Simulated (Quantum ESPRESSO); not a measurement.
Al: band-structure run (part 1 of 2)

- system: Al (Fm-3m, 1 atom in the cell)
- method: Kohn-Sham DFT of a periodic cell, PBE, SPMS 1.0 PBE, no spin polarisation (Quantum ESPRESSO 7.5)

The structure derives from an entry of the Crystallography Open Database.

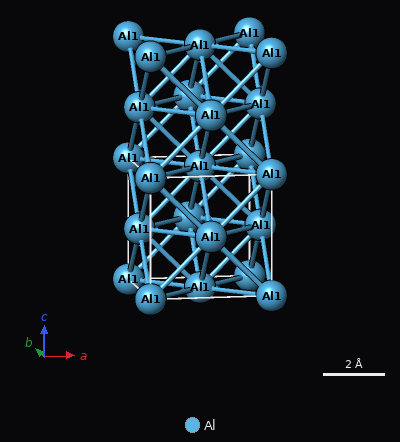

Fig. 1: The input geometry (ball-and-stick view of the cell 4 times as large as that of the calculation, set on its symmetry axes, repeated 1 × 1 × 2, seen slightly off an axis; atoms are numbered from 1 in the order of the input). An atom can appear more than once, as a periodic image. Near neighbours in the periodic cell (some may lie outside the picture): Al has 12 Al at 2.86 Å.

Key numbers

| quantity | value |
| --- | --- |
| outcome | converged |
| space group (tolerance 0.01 Å) | Fm-3m (225) |
| electrons treated | 3 |
| free energy | −63.2641 eV |
| Fermi energy | 7.880 eV |
| gap on the k-point mesh | none (metallic) |
| pressure | −0.66 GPa |
| largest force (length of the vector) | under 0.001 eV/Å |
| hardware | 1 thread of Arm Neoverse V1, 24 GiB of memory available, shared host |
| wall time | 6 s |
| peak memory | 0.09 GiB |

The input
```
&CONTROL
  calculation = 'scf'
  prefix = 'pwscf'
  outdir = './tmp'
  pseudo_dir = './pseudo'
  tprnfor = .true.
  tstress = .true.
  disk_io = 'low'
/
&SYSTEM
  ibrav = 0
  A = 2.86350669
  nat = 1
  ntyp = 1
  ecutwfc = 40
  nbnd = 6
  occupations = 'smearing'
  smearing = 'fd'
  degauss = 0.00367493
/
&ELECTRONS
  conv_thr = 2d-10
  electron_maxstep = 120
  mixing_beta = 0.5
/
ATOMIC_SPECIES
Al    26.9815 13_Al_3_1.9_1.9_pbe_n_v1.0.upf
CELL_PARAMETERS alat
   0.0000000000    0.7071067817    0.7071067817
   0.7071067817    0.0000000000    0.7071067817
   0.7071067817    0.7071067817    0.0000000000
ATOMIC_POSITIONS alat
Al     0.0000000000    0.0000000000    0.0000000000
K_POINTS automatic
11 11 11 0 0 0
```

File pp_density.in
```
&INPUTPP
  prefix = 'pwscf'
  outdir = './tmp'
  filplot = 'density.dat'
  plot_num = 0
/
&PLOT
  nfile = 1
  filepp(1) = 'density.dat'
  iflag = 3
  output_format = 6
  fileout = 'density.cube'
/
```

File pp_potential.in
```
&INPUTPP
  prefix = 'pwscf'
  outdir = './tmp'
  filplot = 'potential.dat'
  plot_num = 11
/
&PLOT
  nfile = 1
  filepp(1) = 'potential.dat'
  iflag = 3
  output_format = 6
  fileout = 'potential.cube'
/
```

File pp_elf.in
```
&INPUTPP
  prefix = 'pwscf'
  outdir = './tmp'
  filplot = 'elf.dat'
  plot_num = 8
/
&PLOT
  nfile = 1
  filepp(1) = 'elf.dat'
  iflag = 3
  output_format = 6
  fileout = 'elf.cube'
/
```

File bands.in
```
&CONTROL
  calculation = 'bands'
  prefix = 'pwscf'
  outdir = './tmp'
  pseudo_dir = './pseudo'
  disk_io = 'low'
  verbosity = 'high'
/
&SYSTEM
  ibrav = 0
  A = 2.86350669
  nat = 1
  ntyp = 1
  ecutwfc = 40
  nbnd = 6
  occupations = 'smearing'
  smearing = 'fd'
  degauss = 0.00367493
/
&ELECTRONS
  conv_thr = 1d-08
  electron_maxstep = 120
  mixing_beta = 0.5
  diago_full_acc = .true.
  startingwfc = 'random'
/
ATOMIC_SPECIES
Al    26.9815 13_Al_3_1.9_1.9_pbe_n_v1.0.upf
CELL_PARAMETERS alat
   0.0000000000    0.7071067817    0.7071067817
   0.7071067817    0.0000000000    0.7071067817
   0.7071067817    0.7071067817    0.0000000000
ATOMIC_POSITIONS alat
Al     0.0000000000    0.0000000000    0.0000000000
K_POINTS crystal
60
 0.0000000000  0.0000000000  0.0000000000 1
 0.0625000000  0.0000000000  0.0625000000 1
 0.1250000000  0.0000000000  0.1250000000 1
 0.1875000000  0.0000000000  0.1875000000 1
 0.2500000000  0.0000000000  0.2500000000 1
 0.3125000000  0.0000000000  0.3125000000 1
 0.3750000000  0.0000000000  0.3750000000 1
 0.4375000000  0.0000000000  0.4375000000 1
 0.5000000000  0.0000000000  0.5000000000 1
 0.5000000000  0.0625000000  0.5625000000 1
 0.5000000000  0.1250000000  0.6250000000 1
 0.5000000000  0.1875000000  0.6875000000 1
 0.5000000000  0.2500000000  0.7500000000 1
 0.4375000000  0.3125000000  0.7500000000 1
 0.3750000000  0.3750000000  0.7500000000 1
 0.3375000000  0.3375000000  0.6750000000 1
 0.3000000000  0.3000000000  0.6000000000 1
 0.2625000000  0.2625000000  0.5250000000 1
 0.2250000000  0.2250000000  0.4500000000 1
 0.1875000000  0.1875000000  0.3750000000 1
 0.1500000000  0.1500000000  0.3000000000 1
 0.1125000000  0.1125000000  0.2250000000 1
 0.0750000000  0.0750000000  0.1500000000 1
 0.0375000000  0.0375000000  0.0750000000 1
 0.0000000000  0.0000000000  0.0000000000 1
 0.0625000000  0.0625000000  0.0625000000 1
 0.1250000000  0.1250000000  0.1250000000 1
 0.1875000000  0.1875000000  0.1875000000 1
 0.2500000000  0.2500000000  0.2500000000 1
 0.3125000000  0.3125000000  0.3125000000 1
 0.3750000000  0.3750000000  0.3750000000 1
 0.4375000000  0.4375000000  0.4375000000 1
 0.5000000000  0.5000000000  0.5000000000 1
 0.5250000000  0.4500000000  0.5250000000 1
 0.5500000000  0.4000000000  0.5500000000 1
 0.5750000000  0.3500000000  0.5750000000 1
 0.6000000000  0.3000000000  0.6000000000 1
 0.6250000000  0.2500000000  0.6250000000 1
 0.5833333333  0.2500000000  0.6666666667 1
 0.5416666667  0.2500000000  0.7083333333 1
 0.5000000000  0.2500000000  0.7500000000 1
 0.5000000000  0.2857142857  0.7142857143 1
 0.5000000000  0.3214285714  0.6785714286 1
 0.5000000000  0.3571428571  0.6428571429 1
 0.5000000000  0.3928571429  0.6071428571 1
 0.5000000000  0.4285714286  0.5714285714 1
 0.5000000000  0.4642857143  0.5357142857 1
 0.5000000000  0.5000000000  0.5000000000 1
 0.4821428571  0.4821428571  0.5357142857 1
 0.4642857143  0.4642857143  0.5714285714 1
 0.4464285714  0.4464285714  0.6071428571 1
 0.4285714286  0.4285714286  0.6428571429 1
 0.4107142857  0.4107142857  0.6785714286 1
 0.3928571429  0.3928571429  0.7142857143 1
 0.3750000000  0.3750000000  0.7500000000 1
 0.6250000000  0.2500000000  0.6250000000 1
 0.5937500000  0.1875000000  0.5937500000 1
 0.5625000000  0.1250000000  0.5625000000 1
 0.5312500000  0.0625000000  0.5312500000 1
 0.5000000000  0.0000000000  0.5000000000 1
```

Run as:
```bash
OMP_NUM_THREADS=1 pw.x -in pw.in > pw.out
OMP_NUM_THREADS=1 pp.x -in pp_density.in > pp_density.out
OMP_NUM_THREADS=1 pp.x -in pp_potential.in > pp_potential.out
OMP_NUM_THREADS=1 pp.x -in pp_elf.in > pp_elf.out
OMP_NUM_THREADS=1 pw.x -in bands.in > bands.out
```

The program's output
```
This program is part of the open-source Quantum ESPRESSO suite
     for quantum simulation of materials; please cite
         "P. Giannozzi et al., J. Phys.:Condens. Matter 21 395502 (2009);
         "P. Giannozzi et al., J. Phys.:Condens. Matter 29 465901 (2017);
         "P. Giannozzi et al., J. Chem. Phys. 152 154105 (2020);
          URL
     in publications or presentations arising from this work. More details at

     Message from routine setup:
     using ibrav=0 with symmetry is DISCOURAGED, use correct ibrav instead

     G-vector sticks info
     --------------------
     sticks:   dense  smooth     PW     G-vecs:    dense   smooth      PW
     Sum         313     313    109                 3839     3839     749

     Using Slab Decomposition

     bravais-lattice index     =            0
     lattice parameter (alat)  =       5.4112  a.u.
     unit-cell volume          =     112.0408 (a.u.)^3
     number of atoms/cell      =            1
     number of atomic types    =            1
     number of electrons       =         3.00
     number of Kohn-Sham states=            6
     kinetic-energy cutoff     =      40.0000  Ry
     charge density cutoff     =     160.0000  Ry
     scf convergence threshold =      2.0E-10
     mixing beta               =       0.5000
     number of iterations used =            8  plain     mixing
     Exchange-correlation= PBE
                           (   1   4   3   4   0   0   0)

     celldm(1)=   5.411243  celldm(2)=   0.000000  celldm(3)=   0.000000
     celldm(4)=   0.000000  celldm(5)=   0.000000  celldm(6)=   0.000000

     crystal axes: (cart. coord. in units of alat)
               a(1) = (   0.000000   0.707107   0.707107 )
               a(2) = (   0.707107   0.000000   0.707107 )
               a(3) = (   0.707107   0.707107   0.000000 )

     reciprocal axes: (cart. coord. in units 2 pi/alat)
               b(1) = ( -0.707107  0.707107  0.707107 )
               b(2) = (  0.707107 -0.707107  0.707107 )
               b(3) = (  0.707107  0.707107 -0.707107 )

     PseudoPot. # 1 for Al read from file:
     13_Al_3_1.9_1.9_pbe_n_v1.0.upf
     Pseudo is Norm-conserving + core correction, Zval =  3.0
     Generated using ONCVPSP code by D. R. Hamann
     Using radial grid of 1872 points,  6 beta functions with:
                l(1) =   0
                l(2) =   0
                l(3) =   1
                l(4) =   1
                l(5) =   2
                l(6) =   2

     atomic species   valence    mass     pseudopotential
     Al                3.00    26.98150     Al( 1.00)

     48 Sym. Ops., with inversion, found

   Cartesian axes

     site n.     atom                  positions (alat units)
         1        Al     tau(   1) = (   0.0000000   0.0000000   0.0000000  )

     number of k points=    56  Fermi-Dirac smearing, width (Ry)=  0.0037
                       cart. coord. in units 2pi/alat
        k(    1) = (   0.0000000   0.0000000   0.0000000), wk =   0.0015026
        k(    2) = (   0.0642824   0.0642824  -0.0642824), wk =   0.0120210
        k(    3) = (   0.1285649   0.1285649  -0.1285649), wk =   0.0120210
        k(    4) = (   0.1928473   0.1928473  -0.1928473), wk =   0.0120210
        k(    5) = (   0.2571297   0.2571297  -0.2571297), wk =   0.0120210
        k(    6) = (   0.3214122   0.3214122  -0.3214122), wk =   0.0120210
        k(    7) = (   0.1285649  -0.0000000   0.0000000), wk =   0.0090158
        k(    8) = (   0.1928473   0.0642824  -0.0642824), wk =   0.0360631
        k(    9) = (   0.2571297   0.1285649  -0.1285649), wk =   0.0360631
        k(   10) = (   0.3214122   0.1928473  -0.1928473), wk =   0.0360631
        k(   11) = (   0.3856946   0.2571297  -0.2571297), wk =   0.0360631
        k(   12) = (  -0.2571297  -0.3856946   0.3856946), wk =   0.0360631
        k(   13) = (  -0.1928473  -0.3214122   0.3214122), wk =   0.0360631
        k(   14) = (  -0.1285649  -0.2571297   0.2571297), wk =   0.0360631
        k(   15) = (  -0.0642824  -0.1928473   0.1928473), wk =   0.0360631
        k(   16) = (  -0.0000000  -0.1285649   0.1285649), wk =   0.0180316
        k(   17) = (   0.2571297  -0.0000000   0.0000000), wk =   0.0090158
        k(   18) = (   0.3214122   0.0642824  -0.0642824), wk =   0.0360631
        k(   19) = (   0.3856946   0.1285649  -0.1285649), wk =   0.0360631
        k(   20) = (   0.4499770   0.1928473  -0.1928473), wk =   0.0360631
        k(   21) = (  -0.1928473  -0.4499770   0.4499770), wk =   0.0360631
        k(   22) = (  -0.1285649  -0.3856946   0.3856946), wk =   0.0360631
        k(   23) = (  -0.0642824  -0.3214122   0.3214122), wk =   0.0360631
        k(   24) = (   0.0000000  -0.2571297   0.2571297), wk =   0.0180316
        k(   25) = (   0.3856946  -0.0000000   0.0000000), wk =   0.0090158
        k(   26) = (   0.4499770   0.0642824  -0.0642824), wk =   0.0360631
        k(   27) = (   0.5142595   0.1285649  -0.1285649), wk =   0.0360631
        k(   28) = (  -0.1285649  -0.5142595   0.5142595), wk =   0.0360631
        k(   29) = (  -0.0642824  -0.4499770   0.4499770), wk =   0.0360631
        k(   30) = (   0.0000000  -0.3856946   0.3856946), wk =   0.0180316
        k(   31) = (   0.5142595  -0.0000000   0.0000000), wk =   0.0090158
        k(   32) = (   0.5785419   0.0642824  -0.0642824), wk =   0.0360631
        k(   33) = (  -0.0642824  -0.5785419   0.5785419), wk =   0.0360631
        k(   34) = (   0.0000000  -0.5142595   0.5142595), wk =   0.0180316
        k(   35) = (   0.6428243   0.0000000  -0.0000000), wk =   0.0090158
        k(   36) = (  -0.0000000  -0.6428243   0.6428243), wk =   0.0180316
        k(   37) = (   0.2571297   0.1285649   0.0000000), wk =   0.0360631
        k(   38) = (   0.3214122   0.1928473  -0.0642824), wk =   0.0721262
        k(   39) = (   0.3856946   0.2571297  -0.1285649), wk =   0.0721262
        k(   40) = (  -0.2571297  -0.3856946   0.5142595), wk =   0.0721262
        k(   41) = (   0.3856946   0.1285649  -0.0000000), wk =   0.0360631
        k(   42) = (   0.4499770   0.1928473  -0.0642824), wk =   0.0721262
        k(   43) = (  -0.1928473  -0.4499770   0.5785419), wk =   0.0721262
        k(   44) = (  -0.1285649  -0.3856946   0.5142595), wk =   0.0721262
        k(   45) = (  -0.0642824  -0.3214122   0.4499770), wk =   0.0721262
        k(   46) = (   0.0000000  -0.2571297   0.3856946), wk =   0.0360631
        k(   47) = (   0.5142595   0.1285649   0.0000000), wk =   0.0360631
        k(   48) = (  -0.1285649  -0.5142595   0.6428243), wk =   0.0721262
        k(   49) = (  -0.0642824  -0.4499770   0.5785419), wk =   0.0721262
        k(   50) = (   0.0000000  -0.3856946   0.5142595), wk =   0.0360631
        k(   51) = (  -0.0642824  -0.5785419   0.7071068), wk =   0.0360631
        k(   52) = (  -0.0000000  -0.5142595   0.6428243), wk =   0.0360631
        k(   53) = (  -0.1928473  -0.4499770   0.7071068), wk =   0.0360631
        k(   54) = (  -0.1285649  -0.3856946   0.6428243), wk =   0.0721262
        k(   55) = (  -0.0642824  -0.4499770   0.7071068), wk =   0.0360631
        k(   56) = (  -0.0000000  -0.3856946   0.6428243), wk =   0.0360631

     Dense  grid:     3839 G-vectors     FFT dimensions: (  24,  24,  24)

     Initial potential from superposition of free atoms

     starting charge       2.9976, renormalised to       3.0000
     Starting wfcs are    4 randomized atomic wfcs +    2 random wfcs

     Self-consistent Calculation

     iteration #  1     ecut=    40.00 Ry     beta= 0.50
     Davidson diagonalization with overlap
     ethr =  1.00E-02,  avg # of iterations =  5.9

     Threshold (ethr) on eigenvalues was too large:
     Diagonalizing with lowered threshold

     Davidson diagonalization with overlap
     ethr =  1.93E-04,  avg # of iterations =  3.4

     total energy              =      -4.65013659 Ry
     estimated scf accuracy    <       0.00573219 Ry

     iteration #  2     ecut=    40.00 Ry     beta= 0.50
     Davidson diagonalization with overlap
     ethr =  1.91E-04,  avg # of iterations =  1.0

     total energy              =      -4.64979271 Ry
     estimated scf accuracy    <       0.00129113 Ry

     iteration #  3     ecut=    40.00 Ry     beta= 0.50
     Davidson diagonalization with overlap
     ethr =  4.30E-05,  avg # of iterations =  1.7

     total energy              =      -4.64982204 Ry
     estimated scf accuracy    <       0.00000183 Ry

     iteration #  4     ecut=    40.00 Ry     beta= 0.50
     Davidson diagonalization with overlap
     ethr =  6.10E-08,  avg # of iterations =  4.1

     total energy              =      -4.64982375 Ry
     estimated scf accuracy    <       0.00000002 Ry

     iteration #  5     ecut=    40.00 Ry     beta= 0.50
     Davidson diagonalization with overlap
     ethr =  5.68E-10,  avg # of iterations =  2.4
```
